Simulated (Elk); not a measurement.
Run report: Ba2HN, band-structure calculation (part 2 of 2)

The same run, continued: Ba2HN (4 atoms in the cell); DFT, PBE, all-electron APW+lo, speed of light scaled, Dirac cores, scalar-relativistic bands, no spin polarisation (Elk 11.2.3 (patched build)); R·Gmax 7.5, 8×8×8 k-mesh. The structure derives from an entry of the Crystallography Open Database. It belongs to a series of runs on one base structure; here: speed of light scaled by 1.15.

Geometry of the input (Å; fractional positions):
```
2.0130  1.1622  6.8310
-2.0130  1.1622  6.8310
0.0000  -2.3244  6.8310
Ba 0.2400  0.2400  0.2400
Ba 0.7600  0.7600  0.7600
H  0.0000  0.0000  0.0000
N  0.5000  0.5000  0.5000
```

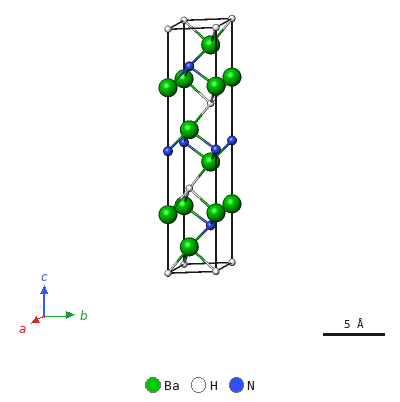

Fig. 1: The input geometry (ball-and-stick view of the cell 3 times as large as that of the calculation, set on its symmetry axes, seen slightly off an axis). An atom can appear more than once, as a periodic image.

INFO.OUT, continued:
```
Charges :
 core                        :    74.00000000
 valence                     :    46.00000000
 interstitial                :    4.172313364
 muffin-tins (core leakage)
  species : 1 (Ba)
   atom 1                    :    54.17270395     (  0.3474958561E-06)
   atom 2                    :    54.17270395     (  0.3474958561E-06)
  species : 2 (H)
   atom 1                    :   0.8094287652     (   0.000000000    )
  species : 3 (N)
   atom 1                    :    6.672849976     ( -0.9175869886E-06)
 total in muffin-tins        :    115.8276866
 total calculated charge     :    119.9980889
 total charge                :    120.0000000
 error                       :   0.1911066385E-02

RMS change in Kohn-Sham potential (target) :   0.7011111700E-06 (  0.1000000000E-05)
Absolute change in total energy (target)   :   0.3159791959E-05 (  0.1000000000E-04)

Convergence targets achieved

┌──────────────────┐
│ Loop number : 41 │
└──────────────────┘

Energies :
 Fermi                       :     0.22836472289955
 sum of occupied eigenvalues :     -9946.9131678437
 electron kinetic            :      16994.709490221
 core electron kinetic       :      16454.164142354
 Coulomb                     :     -32796.658831518
 Coulomb potential           :     -26418.813580091
 nuclear-nuclear             :     -1342.4989399108
 electron-nuclear            :     -36509.807734612
 Hartree                     :      5055.6478430050
 Madelung                    :     -19587.252041473
 xc potential                :     -522.80907797367
 exchange                    :     -394.01349701265
 correlation                 :     -6.3731277801331
 electron entropic           :    -0.19148068328335E-06
 total energy                :     -16202.335966281

Charges :
 core                        :    74.00000000
 valence                     :    46.00000000
 interstitial                :    4.172313367
 muffin-tins (core leakage)
  species : 1 (Ba)
   atom 1                    :    54.17270395     (  0.3474964174E-06)
   atom 2                    :    54.17270395     (  0.3474964174E-06)
  species : 2 (H)
   atom 1                    :   0.8094287633     (   0.000000000    )
  species : 3 (N)
   atom 1                    :    6.672849963     ( -0.9175872502E-06)
 total in muffin-tins        :    115.8276866
 total calculated charge     :    119.9980889
 total charge                :    120.0000000
 error                       :   0.1911066405E-02

┌──────────────────────────────┐
│ Self-consistent loop stopped │
└──────────────────────────────┘

Wrote STATE.OUT
```

File EVALCORE.OUT:
```
Species :    1 (Ba), atom :    1
 n =  1, l =  0, k =  1 :   -1351.774096
 n =  2, l =  0, k =  1 :   -211.7170260
 n =  2, l =  1, k =  1 :   -199.4890402
 n =  2, l =  1, k =  2 :   -189.1625743
 n =  3, l =  0, k =  1 :   -44.31348405
 n =  3, l =  1, k =  1 :   -39.15702850
 n =  3, l =  1, k =  2 :   -37.16501430
 n =  3, l =  2, k =  2 :   -27.98124239
 n =  3, l =  2, k =  3 :   -27.54414446
 n =  4, l =  0, k =  1 :   -8.304844996
 n =  4, l =  1, k =  1 :   -6.428468767
 n =  4, l =  1, k =  2 :   -6.013509806

Species :    1 (Ba), atom :    2
 n =  1, l =  0, k =  1 :   -1351.774096
 n =  2, l =  0, k =  1 :   -211.7170260
 n =  2, l =  1, k =  1 :   -199.4890402
 n =  2, l =  1, k =  2 :   -189.1625743
 n =  3, l =  0, k =  1 :   -44.31348405
 n =  3, l =  1, k =  1 :   -39.15702850
 n =  3, l =  1, k =  2 :   -37.16501430
 n =  3, l =  2, k =  2 :   -27.98124239
 n =  3, l =  2, k =  3 :   -27.54414446
 n =  4, l =  0, k =  1 :   -8.304844996
 n =  4, l =  1, k =  1 :   -6.428468767
 n =  4, l =  1, k =  2 :   -6.013509806

Species :    2 (H), atom :    1

Species :    3 (N), atom :    1
 n =  1, l =  0, k =  1 :   -13.55030271
```

File EFG.OUT:
```
(electric field gradient tensor is in Cartesian coordinates)


Species :    1 (Ba), atom :    1

 EFG tensor :
  0.1486615118      0.1857854852E-16  0.4063651742E-17
  0.1857854852E-16  0.1486615118      0.5494286250E-13
  0.4063651742E-17  0.5494286250E-13 -0.2973230236
 trace :   0.1054711873E-14
 eigenvalues :
 -0.2973230236      0.1486615118      0.1486615118


Species :    1 (Ba), atom :    2

 EFG tensor :
  0.1486615118      0.3525513718E-17  0.1108479616E-16
  0.3525513718E-17  0.1486615118      0.5494141676E-13
  0.1108479616E-16  0.5494141676E-13 -0.2973230236
 trace :   0.3774758284E-14
 eigenvalues :
 -0.2973230236      0.1486615118      0.1486615118


Species :    2 (H), atom :    1

 EFG tensor :
  0.1747650413E-02 -0.6634444366E-16 -0.1095206596E-15
 -0.6634444366E-16  0.1747650415E-02 -0.1614825469E-11
 -0.1095206596E-15 -0.1614825469E-11 -0.3495300827E-02
 trace :   0.2602085214E-17
 eigenvalues :
 -0.3495300827E-02  0.1747650413E-02  0.1747650415E-02


Species :    3 (N), atom :    1

 EFG tensor :
  0.1605472563E-01 -0.7510643969E-17  0.8344644221E-16
 -0.7510643969E-17  0.1605472563E-01 -0.2796465716E-11
  0.8344644221E-16 -0.2796465716E-11 -0.3210945126E-01
 trace :   0.1249000903E-15
 eigenvalues :
 -0.3210945126E-01  0.1605472563E-01  0.1605472563E-01
```

File LINENGY.OUT:
```
Species : 1 (Ba), atom : 1
 APW functions :
  l = 0, energy derivative = 0 :   0.1500000000
  l = 1, energy derivative = 0 :   0.1500000000
  l = 2, energy derivative = 0 :   0.1500000000
  l = 3, energy derivative = 0 :   0.1500000000
  l = 4, energy derivative = 0 :   0.1500000000
  l = 5, energy derivative = 0 :   0.1500000000
  l = 6, energy derivative = 0 :   0.1500000000
  l = 7, energy derivative = 0 :   0.1500000000
  l = 8, energy derivative = 0 :   0.1500000000
 local-orbital functions :
  l.o. = 1, l = 0, energy derivative = 0 :   0.1500000000
  l.o. = 1, l = 0, energy derivative = 1 :   0.1500000000
  l.o. = 2, l = 1, energy derivative = 0 :   0.1500000000
  l.o. = 2, l = 1, energy derivative = 1 :   0.1500000000
  l.o. = 3, l = 2, energy derivative = 0 :   0.1500000000
  l.o. = 3, l = 2, energy derivative = 1 :   0.1500000000
  l.o. = 4, l = 2, energy derivative = 0 :   0.1500000000
  l.o. = 4, l = 2, energy derivative = 0 :   -2.855602738
  l.o. = 5, l = 0, energy derivative = 0 :   0.1500000000
  l.o. = 5, l = 0, energy derivative = 0 :  -0.7449331435
  l.o. = 6, l = 1, energy derivative = 0 :   0.1500000000
  l.o. = 6, l = 1, energy derivative = 0 :  -0.2019721176
  l.o. = 7, l = 3, energy derivative = 0 :   0.5000000000
  l.o. = 7, l = 3, energy derivative = 1 :   0.5000000000
  l.o. = 8, l = 3, energy derivative = 0 :   0.5000000000
  l.o. = 8, l = 3, energy derivative = 1 :   0.5000000000
  l.o. = 8, l = 3, energy derivative = 2 :   0.5000000000

Species : 1 (Ba), atom : 2
 APW functions :
  l = 0, energy derivative = 0 :   0.1500000000
  l = 1, energy derivative = 0 :   0.1500000000
  l = 2, energy derivative = 0 :   0.1500000000
  l = 3, energy derivative = 0 :   0.1500000000
  l = 4, energy derivative = 0 :   0.1500000000
  l = 5, energy derivative = 0 :   0.1500000000
  l = 6, energy derivative = 0 :   0.1500000000
  l = 7, energy derivative = 0 :   0.1500000000
  l = 8, energy derivative = 0 :   0.1500000000
 local-orbital functions :
  l.o. = 1, l = 0, energy derivative = 0 :   0.1500000000
  l.o. = 1, l = 0, energy derivative = 1 :   0.1500000000
  l.o. = 2, l = 1, energy derivative = 0 :   0.1500000000
  l.o. = 2, l = 1, energy derivative = 1 :   0.1500000000
  l.o. = 3, l = 2, energy derivative = 0 :   0.1500000000
  l.o. = 3, l = 2, energy derivative = 1 :   0.1500000000
  l.o. = 4, l = 2, energy derivative = 0 :   0.1500000000
  l.o. = 4, l = 2, energy derivative = 0 :   -2.855602738
  l.o. = 5, l = 0, energy derivative = 0 :   0.1500000000
  l.o. = 5, l = 0, energy derivative = 0 :  -0.7449331435
  l.o. = 6, l = 1, energy derivative = 0 :   0.1500000000
  l.o. = 6, l = 1, energy derivative = 0 :  -0.2019721176
  l.o. = 7, l = 3, energy derivative = 0 :   0.5000000000
  l.o. = 7, l = 3, energy derivative = 1 :   0.5000000000
  l.o. = 8, l = 3, energy derivative = 0 :   0.5000000000
  l.o. = 8, l = 3, energy derivative = 1 :   0.5000000000
  l.o. = 8, l = 3, energy derivative = 2 :   0.5000000000

Species : 2 (H), atom : 1
 APW functions :
  l = 0, energy derivative = 0 :   0.1500000000
  l = 1, energy derivative = 0 :   0.1500000000
  l = 2, energy derivative = 0 :   0.1500000000
  l = 3, energy derivative = 0 :   0.1500000000
  l = 4, energy derivative = 0 :   0.1500000000
  l = 5, energy derivative = 0 :   0.1500000000
  l = 6, energy derivative = 0 :   0.1500000000
  l = 7, energy derivative = 0 :   0.1500000000
  l = 8, energy derivative = 0 :   0.1500000000
 local-orbital functions :
  l.o. = 1, l = 0, energy derivative = 0 :   0.1500000000
  l.o. = 1, l = 0, energy derivative = 1 :   0.1500000000
  l.o. = 2, l = 1, energy derivative = 0 :   0.1500000000
  l.o. = 2, l = 1, energy derivative = 1 :   0.1500000000
  l.o. = 3, l = 0, energy derivative = 0 :   0.1500000000
  l.o. = 3, l = 0, energy derivative = 1 :   0.1500000000
  l.o. = 3, l = 0, energy derivative = 2 :   0.1500000000
  l.o. = 4, l = 1, energy derivative = 0 :   0.1500000000
  l.o. = 4, l = 1, energy derivative = 1 :   0.1500000000
  l.o. = 4, l = 1, energy derivative = 2 :   0.1500000000

Species : 3 (N), atom : 1
 APW functions :
  l = 0, energy derivative = 0 :   0.1500000000
  l = 1, energy derivative = 0 :   0.1500000000
  l = 2, energy derivative = 0 :   0.1500000000
  l = 3, energy derivative = 0 :   0.1500000000
  l = 4, energy derivative = 0 :   0.1500000000
  l = 5, energy derivative = 0 :   0.1500000000
  l = 6, energy derivative = 0 :   0.1500000000
  l = 7, energy derivative = 0 :   0.1500000000
  l = 8, energy derivative = 0 :   0.1500000000
 local-orbital functions :
  l.o. = 1, l = 0, energy derivative = 0 :   0.1500000000
  l.o. = 1, l = 0, energy derivative = 1 :   0.1500000000
  l.o. = 2, l = 1, energy derivative = 0 :   0.1500000000
  l.o. = 2, l = 1, energy derivative = 1 :   0.1500000000
  l.o. = 3, l = 0, energy derivative = 0 :   0.1500000000
  l.o. = 3, l = 0, energy derivative = 0 :  -0.4227938906E-01
  l.o. = 4, l = 1, energy derivative = 0 :   0.1500000000
  l.o. = 4, l = 1, energy derivative = 1 :   0.1500000000
  l.o. = 4, l = 1, energy derivative = 2 :   0.1500000000
```

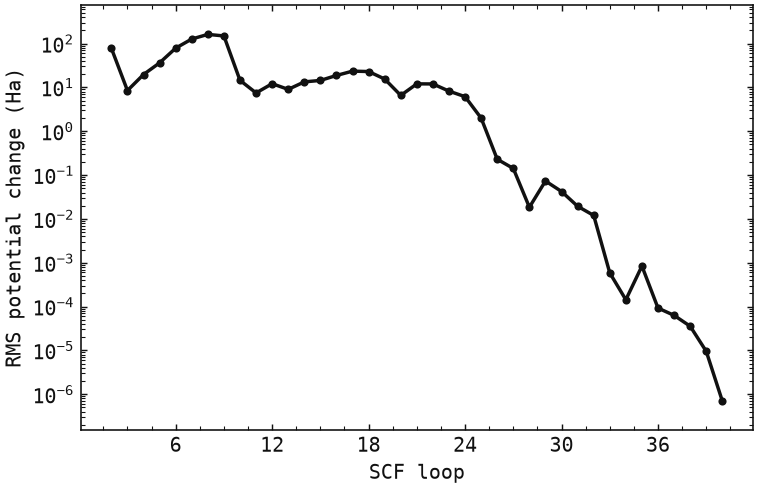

Fig. 2: Convergence of the self-consistent field: RMS potential change against the SCF loop. The residual lingers near 10 from about step 10 to 24 before it falls again.

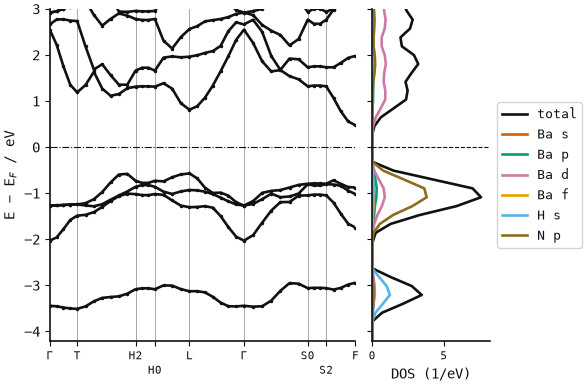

Fig. 3: Band structure along Γ–T–H2–H0–L–Γ–S0–S2–F and density of states (resolved by atom and angular momentum inside the muffin-tin spheres), with energies from the Fermi level.

The Elk run behind this (4 atoms in its input) took 6.2 min of wall time on one thread of Arm Neoverse N1. The command was `OMP_NUM_THREADS=1 elk`. The host was shared, so the time is rough.
